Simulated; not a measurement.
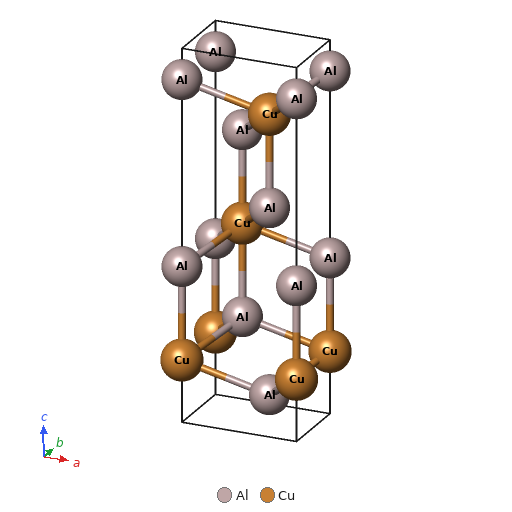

System: Al₂Cu, space group Fm-3m (No. 225). The picture shows the cell.

Structure:
```
CELL_PARAMETERS angstrom
-2.02463 2.02463 -2.86301
-2.02463 -2.02463 2.86301
0.00000 8.09853 5.72603
ATOMIC_POSITIONS crystal
Al 0.00000 0.00000 0.91665
Al 0.33333 0.66667 0.24998
Al 0.66667 0.33333 0.58332
Al 0.33333 0.66667 0.74998
Al 0.66667 0.33333 0.08332
Al 0.00000 0.00000 0.41665
Cu 0.66667 0.33333 0.83332
Cu 0.00000 0.00000 0.16665
Cu 0.33333 0.66667 0.49998
```

How it was computed, with an electronic-structure code: rigid slide of a crystal across a plane by tilting cell vector c, one fault a cell, unrelaxed, by plane-wave density functional theory with PAW datasets, free energies less that of the undisturbed cell; scalar-relativistic. Level: PBEsol, no spin polarisation.

- wave cutoff: 420 eV
- k mesh: 13×13×5
- occupations: Gaussian
- smearing width: 0.15 eV
- k shift: (0, 0, 0) (mesh steps)
- start: relaxed
- height of the cut: 0 (fraction of cell vector c)
- slip vector: (1, 0) (multiples of cell vectors a and b)

What does the calculation give for the fault energy and shear traction against slip? The slip takes the values 0.0, 0.1, 0.2, 0.3, 0.4, 0.6, 0.8.

The highest fault energy among the points, a lower bound to the barrier to rigid slip along this vector, is 2530 mJ/m² at slip 0.6; no local minimum, hence no metastable fault, shows among the points. The shear traction goes from 0.00 GPa at slip 0.0 to −18.10 GPa at 0.8, not monotonically, with a high of 24.81 GPa at 0.3 and a low of −19.31 GPa at 0.6.

| slip (fraction of the slip vector) | fault energy (mJ/m²) | shear traction (GPa) |
| --- | --- | --- |
| 0.0 | 0.0 | 0.00 |
| 0.1 | 155.4 | 8.07 |
| 0.2 | 684.1 | 18.16 |
| 0.3 | 1581.9 | 24.81 |
| 0.4 | 2527.2 | 19.28 |
| 0.6 | 2528.1 | −19.31 |
| 0.8 | 684.4 | −18.10 |

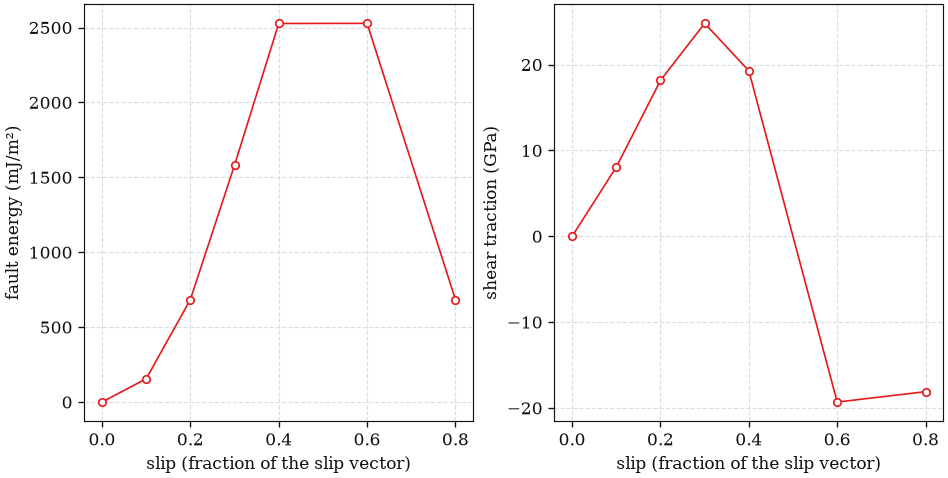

Timing: 7 of the runs behind this (PBEsol single point; inputs of 9 atoms) took 39 to 76 s of wall time each (median 57 s), on 2 threads of Intel Xeon Platinum 8488C (Sapphire Rapids). Launch command: `dft run input.yaml --threads 2 --pin off --max-ram 5120MiB --backend cpu --events-out ev --progress --plain --runs-dir out`. The hosts were shared with other jobs. The program was a development build.
